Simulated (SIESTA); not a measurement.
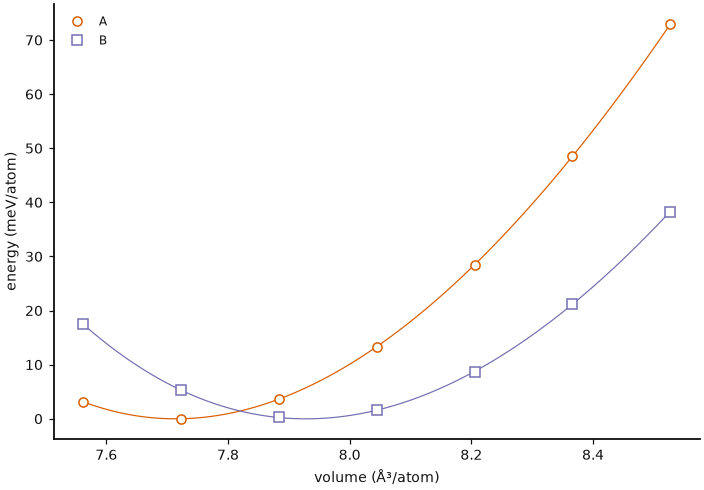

The figure compares two calculations of the energy against volume, each curve from its own zero. The first is for SiO₂, space group P4_2/mnm (No. 136).

The cell holds 6 atoms.

How it was computed, with SIESTA 5.4.2: DFT in numerical atomic orbitals with pseudopotentials, no spin polarisation; energies at scaled volumes of the given cell, shape and fractions fixed, counted from the fit's minimum, third-order Birch-Murnaghan fit. Level: PBEsol.

k mesh 6×6×10; occupations Fermi–Dirac; smearing width 0.05 eV; potentials PseudoDojo 0.4 standard, converted to PSML, two zetas on semicore shells; program settings basis DZP, mesh cutoff 800 Ry.

In the second, the level changes from PBEsol to LDA. The second calculation uses k mesh 4×4×8.

Which of A and B is the second calculation, and what did the change do?

Answer. A. The equilibrium volume falls from 7.93 to 7.71 Å³/atom (−2.8 %) and the bulk modulus rises from 307 to 325 GPa (+5.9 %).

For both, limits of the calculation: mulliken charges of long orbitals; the atomic fractions, and in a volume scan the shape, are frozen while scaling, which makes layered, chain and framework solids too stiff.

V0 and the bulk modulus come from third-order Birch–Murnaghan fits.

Time and hardware: 16 timed runs behind this (inputs of 6 atoms) needed 4.5 to 39 min of wall time each (median 5.4 min), on one thread of AMD EPYC 7R43 (Zen 3) or Intel Xeon at 2.5 GHz (Skylake/Cascade Lake). Of these: LDA single point (7 runs), 4.5 to 5.7 min each; PBEsol equation of state, 39 min. This isn't a like-for-like benchmark. The hosts were shared with other jobs.
